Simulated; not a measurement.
Start from this file.

```xyz
4
Lattice="3.7964 0.0000 0.0000 0.0000 3.7509 0.0000 0.0000 0.0000 3.7964" Properties=species:S:1:pos:R:3 pbc="T T T"
W     0.0000    0.0000    0.0000
O     0.0000    0.0000    1.8982
O     0.0000    1.8754    0.0000
O     1.8982    0.0000    0.0000
```

Question: Work out the structure from the coordinates.

Answer: The material is WO3. Strictly the space group is P4/mmm (No. 123, within 0.01 Å). It is a distorted form of a primitive cubic structure, space group Pm-3m (No. 221) within 0.25 Å: ReO₃ type. With Z = 1, the cell contains 1 W, 3 O. The polyhedra are WO6 octahedra; they share corners. W is linked to six O in an octahedral arrangement at 1.88 to 1.90 Å. O is surrounded by two W in a linear arrangement at 1.88 to 1.90 Å. The bonds build a three-dimensional framework.

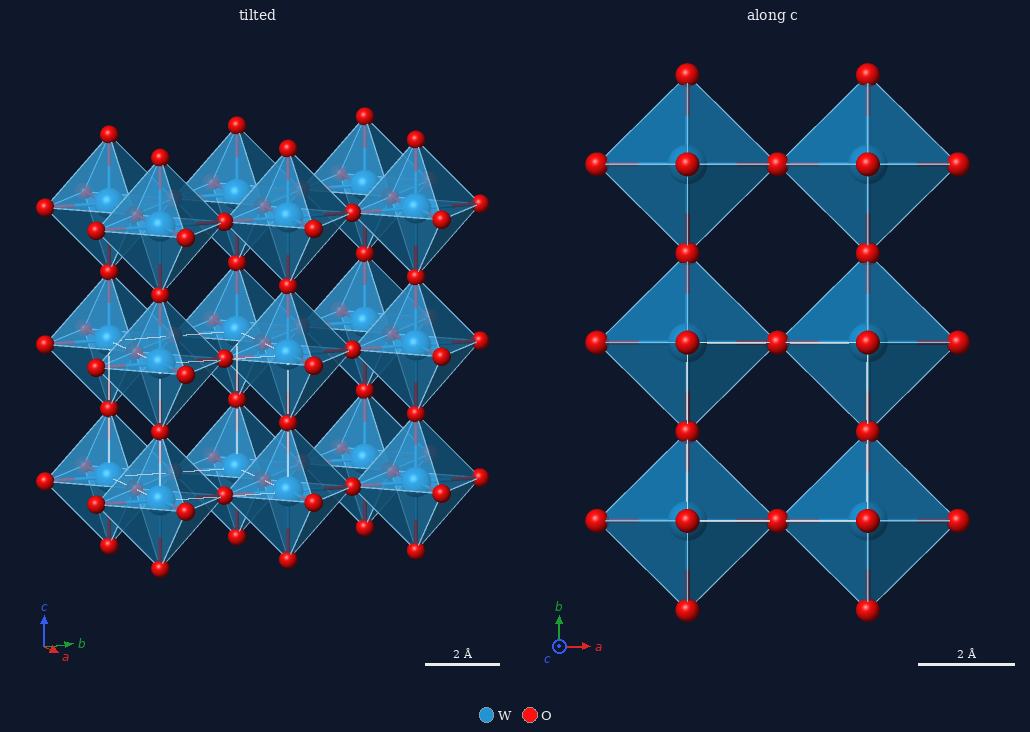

This polyhedral model is shown slightly off an axis and along the c axis. Shown are 1×2×2 repeats of the unit cell, one of them outlined in solid lines. Some neighbours outside the box are added.

The initial geometry was a structure listed in the Materials Project. The cell was then strained or its atoms displaced on purpose. It went into a calculation with the program.

At this level of theory the cell isn't at rest (compressed, at 9 GPa), so its distances can differ from those at equilibrium, the more so the softer the solid.

A run of the PBE single point behind this (4 atoms in its input) took 1.1 s on 4 threads of Intel Xeon Platinum 8259CL (Skylake/Cascade Lake), with a peak memory of 0.42 GiB. The command was `dft run input.yaml --threads 4 --pin off --max-ram 4608MiB --backend cpu --events-out ev --progress --plain --runs-dir out`. The host was shared with other jobs. The program was a development build.
